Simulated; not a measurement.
# Calculations on KIO3

### Relaxation

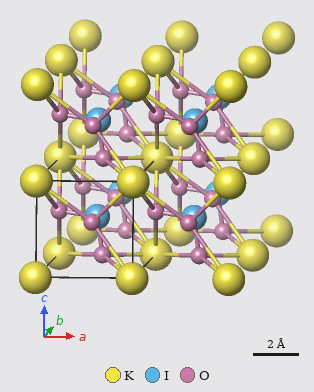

This is the input geometry for a relaxation of solid KIO3 (set up in R3m). Style: ball-and-stick. Shown: the cell of the calculation, repeated 2 × 2 × 2 with one cell outlined, slightly off an axis.

These are results of an electronic-structure code, DFT PBE, scalar-relativistic, plane waves, PAW; settings changed, not measurements.

Input
```yaml
crystal:
  lattice:
    - [3.094385914, 1.7865445404, 2.6954147142]
    - [-3.094385914, 1.7865445404, 2.6954147142]
    - [0.0, -3.5730890808, 2.6954147142]
  atoms:
    - { symbol: K, position: [-0.0034888459, -0.0034888459, -0.0034888459] }
    - { symbol: I, position: [0.5055285836, 0.5055285836, 0.5055285836] }
    - { symbol: O, position: [0.5515188325, 0.0998225975, 0.5515188325] }
    - { symbol: O, position: [0.5515188325, 0.5515188325, 0.0998225975] }
    - { symbol: O, position: [0.0998225975, 0.5515188325, 0.5515188325] }
basis:
  ecutwfc: "450 eV"
kpoints:
  mp_grid: { grid: [8, 8, 8] }
hamiltonian:
  xc: pbe
scf:
  occupations: { method: gaussian, width: 0.02 }
output:
  forces: true
  eigenvalues: true
  stress: true
relax:
  adjacent_minimum: "off"
  f_tol: 0.01
  max_steps: 30
  cell: { stress_tol: 0.1, fix: [volume] }
```

Run as
```bash
dft run input.yaml --threads 1 --pin off --max-ram 2560MiB --backend cpu --events-out ev --progress --plain --runs-dir out
```

> Where does the relaxation end?

After 4 accepted moves (5 points after the start) the energy has fallen by 3.7 meV per atom. Largest force component: 0.85 eV/Å at the start, 0.0091 eV/Å at the end. The pressure goes from 3.44 to 1.31 GPa. The SCF was repeated once at an unchanged geometry on a basis and grid sized afresh for the cell, which shifted the energy by less than 0.05 meV per atom at most. K1 moves most relative to the cell: 0.049 Å along [1 1 1]. By element the largest moves are K 0.049 Å, O 0.020 Å, I 0.008 Å. The drawn cell changes at constant volume: a = b = c 4.476 → 4.474 Å (0.0 %), α 87.5° → 88.0°, β 87.5° → 88.0°, γ 87.5° → 88.0°. Near-neighbour distances that change, for instance: K1–O3 2.887 → 2.925 Å, I2–O3 1.822 → 1.843 Å. Among the angles between lasting bonds that change: K1–O5–K1 158.0° → 160.7°. The space group stays R3m (No. 160).

The end point in the same view:

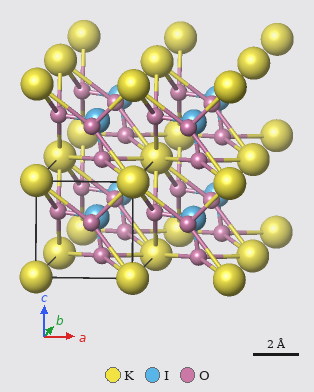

### Relaxation

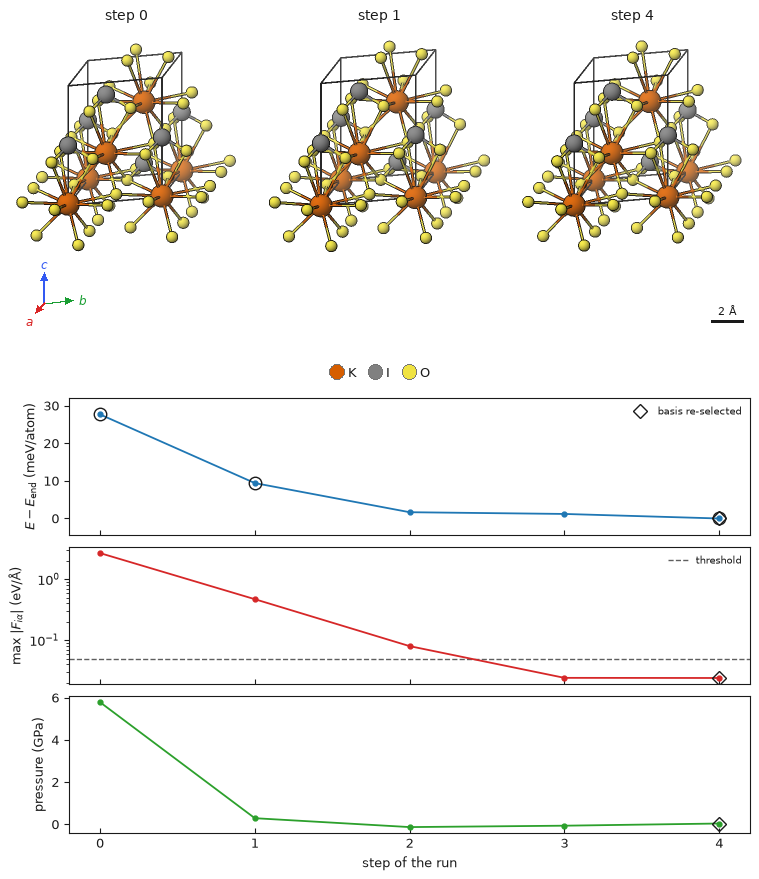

Frames of a relaxation of crystalline KIO₃ (set up in R3m) (coarse preliminary run), marked on the history of the run. Style: ball-and-stick. Shown: the conventional cell (3 times the calculation's cell), slightly off an axis. Lengths and directions refer to the drawn axes.

Theory: DFT PBE, scalar-relativistic, plane waves, PAW. Settings: plane-wave cutoff 420 eV; k-point mesh 6 × 6 × 6; occupations gaussian; smearing width 0.1 eV; no spin polarisation; cell and atoms relaxed; force threshold 0.05 eV/Å; at most 80 steps.

Describe the path.

Answer. After 3 accepted moves (4 points after the start) the energy has fallen by 27.7 meV per atom. Largest force component: 2.7 eV/Å at the start, 0.024 eV/Å at the end. Pressure: 5.79 GPa at the start and 0.04 GPa at the end. The SCF was repeated once at an unchanged geometry on a basis and grid sized afresh for the cell, which shifted the energy by 1.2 meV per atom at most. The largest move relative to the cell is that of the K atom, 0.072 Å along −c. By element the largest moves are K 0.072 Å, I 0.041 Å, O 0.036 Å. Cell: a = b 6.340 → 6.333 Å (−0.1 %), c 7.924 → 8.103 Å (+2.3 %). Volume +2.0 %. Some distances before and after: K–O 3.474 → 3.624 Å, I–O 1.790 → 1.841 Å, K–O 3.013 → 2.964 Å, K–O 3.209 → 3.217 Å. Among the angles between lasting bonds that change: K–O–K 162.1° → 159.6°. The space group stays R3m (No. 160). Cost: 34 s on 1 thread of Arm Neoverse V2, with other jobs on the host, peak memory 0.36 GiB. Energy changes below include the shifts from bases selected anew. From step 0 to 1: the K atom moves most (0.09 Å), volume +4.0 %, energy −18.3 meV per atom. From step 1 to 4: O atoms move most (0.05 Å), volume −1.9 %, energy −9.4 meV per atom.

```
step  E − E(0), meV/atom  largest force component, eV/Å  pressure, GPa  volume, Å³/atom                      note
   0                0.00                         2.6779           5.79           18.387                          
   1              -18.28                         0.4702           0.29           19.115                          
   2              -26.03                         0.0800          -0.13           18.827                          
   3              -26.49                         0.0242          -0.06           18.760                          
   4              -27.70                         0.0240           0.04           18.760  same geometry, new basis
```

### A change

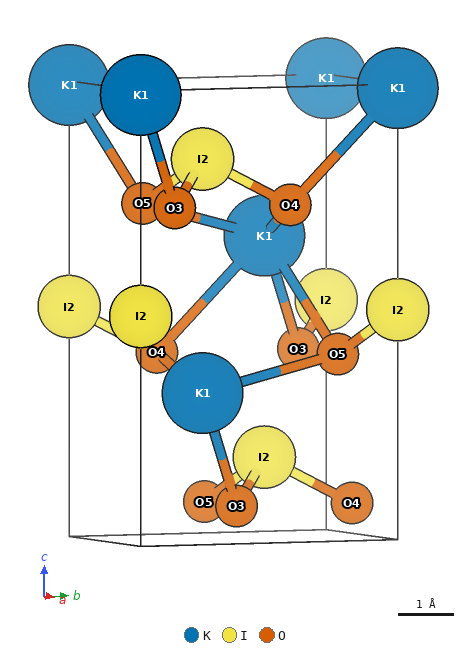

The starting point is solid KIO3 (set up in R3m). The picture is a ball-and-stick view of the conventional cell (3 times the calculation's cell), seen from a free direction. Lengths and directions refer to the drawn axes.

All numbers below come from DFT PBE, scalar-relativistic, plane waves, PAW. Set-up: plane-wave cutoff 420 eV; k-point mesh 6 × 6 × 6; occupations gaussian; smearing width 0.02 eV; no spin polarisation.

Now this is done to it. The volume is changed by +3.0 %. The cell's shape and the atoms are relaxed at that volume.

Q: What does the calculation give for the changed structure?

A: The energy changes by less than 1 meV per atom. Pressure: 0.0 GPa before, −0.4 GPa after. The drawn cell changes as follows: a = b 6.298 → 6.338 Å (+0.6 %), c 8.306 → 8.448 Å (+1.7 %); the volume changes by +3.0 %. K1 moves most relative to the cell: 0.047 Å along −c. By element the largest moves are K 0.047 Å, O 0.019 Å, I 0.005 Å. Some distances before and after: K–O 3.221 → 3.258 Å, K–O 2.912 → 2.905 Å. The space group stays R3m (No. 160).

Drawn alike, the variant:

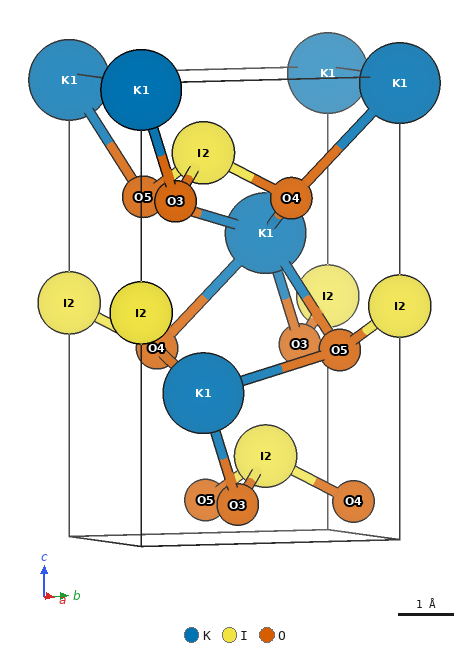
